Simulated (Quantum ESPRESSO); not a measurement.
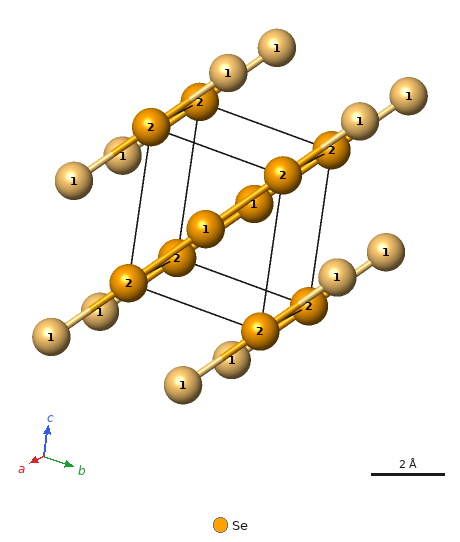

*The structure as given in the input (ball-and-stick view of the cell of the calculation, set on other vectors, seen slightly off an axis; neighbours outside the cell are drawn fainter; atoms are numbered from 1 in the order of the input). An atom can appear more than once, as a periodic image.*

**Se: geometry relaxation**

- system: Se (2 atoms in the cell)
- method: Kohn-Sham DFT of a periodic cell, PBEsol with D3(BJ), JTH 2.0 PBE, no spin polarisation (Quantum ESPRESSO 7.5)

The structure derives from a Materials Project entry.

Input file
```python
import numpy as np
from ase.calculators.espresso import Espresso, EspressoProfile
from ase.io import read

atoms = read('Se.cif')

input_data = {
    'control': {'calculation': 'scf', 'prefix': 'pwscf', 'outdir': './tmp', 'tprnfor': True, 'tstress': True, 'disk_io': 'low'},
    'system': {'ecutwfc': 36.0, 'ecutrho': 216.0, 'nbnd': 12, 'input_dft': 'pbesol', 'occupations': 'smearing', 'smearing': 'fd', 'degauss': 0.01469973, 'vdw_corr': 'grimme-d3', 'dftd3_version': 4},
    'electrons': {'conv_thr': 4e-10, 'electron_maxstep': 120, 'mixing_beta': 0.5, 'mixing_mode': 'local-TF'},
}
pseudopotentials = {'Se': 'Se.GGA_PBE-JTH.UPF'}
profile = EspressoProfile(command='pw.x', pseudo_dir='pseudo')
dft = Espresso(profile=profile, input_data=input_data, pseudopotentials=pseudopotentials, kpts=(5, 6, 6), koffset=(1, 1, 1))
atoms.calc = dft

from ase.optimize import LBFGS
done = LBFGS(atoms, trajectory='opt.traj').run(fmax=0.02, steps=30)
print('converged', done)
print(f'energy {atoms.get_potential_energy():.8f} eV')
print('forces (eV/A)')
print(np.round(atoms.get_forces(), 6))
print('stress (eV/A^3, Voigt)')
print(np.round(atoms.get_stress(), 8))
print(f'Fermi level {dft.get_fermi_level():.4f} eV')
```

File Se.cif
```
data_Se
_cell_length_a 4.52375315
_cell_length_b 3.89534765
_cell_length_c 3.58546486
_cell_angle_alpha 71.34758565
_cell_angle_beta 64.91327653
_cell_angle_gamma 63.42393640
_space_group_name_H-M_alt 'P1'
_space_group_name_Hall 'P 1'
_space_group_IT_number 1
loop_
_space_group_symop_operation_xyz
'x,y,z'
loop_
_atom_site_label
_atom_site_type_symbol
_atom_site_symmetry_multiplicity
_atom_site_Wyckoff_symbol
_atom_site_fract_x
_atom_site_fract_y
_atom_site_fract_z
_atom_site_occupancy
Se1 Se 1 a 0.4978972100 0.5033376000 0.4927453100 1
Se2 Se 1 a 0.0021027900 0.9966624000 0.0072546900 1
```

Command:
```bash
OMP_NUM_THREADS=1 python run.py
```

Output
```
Step          Energy          fmax
LBFGS:    0    -5062.101872        0.008261
converged True
energy -5062.10187163 eV
forces (eV/A)
[[-0.006977  0.001674  0.004094]
 [ 0.006977 -0.001674 -0.004094]]
stress (eV/A^3, Voigt)
[ 0.07439648  0.03998485  0.03496528 -0.02522454 -0.00383423 -0.02225063]
Fermi level 5.3077 eV
```

Key numbers

- outcome: converged
- space group (tolerance 0.01 Å): P-1 (2)
- electrons treated: 12
- free energy: −5062.1023 eV
- Fermi energy: 5.308 eV
- gap on the k-point mesh: none (metallic)
- pressure: −7.98 GPa
- final volume: 50.51 Å³
- largest force (length of the vector): 0.008 eV/Å
- hardware: 1 thread of Intel Xeon (Granite Rapids), 16 GiB of memory available, shared host
- wall time: 13 s
- peak memory: 0.09 GiB

Notes

Settings noted for this run: mixing_mode set to local-TF; kshift set to [1, 1, 1]. Further notes kept with the run: potentials made for another functional; negative rho. Points of doubt noted for this run: coarse mesh; potentials made for another functional.
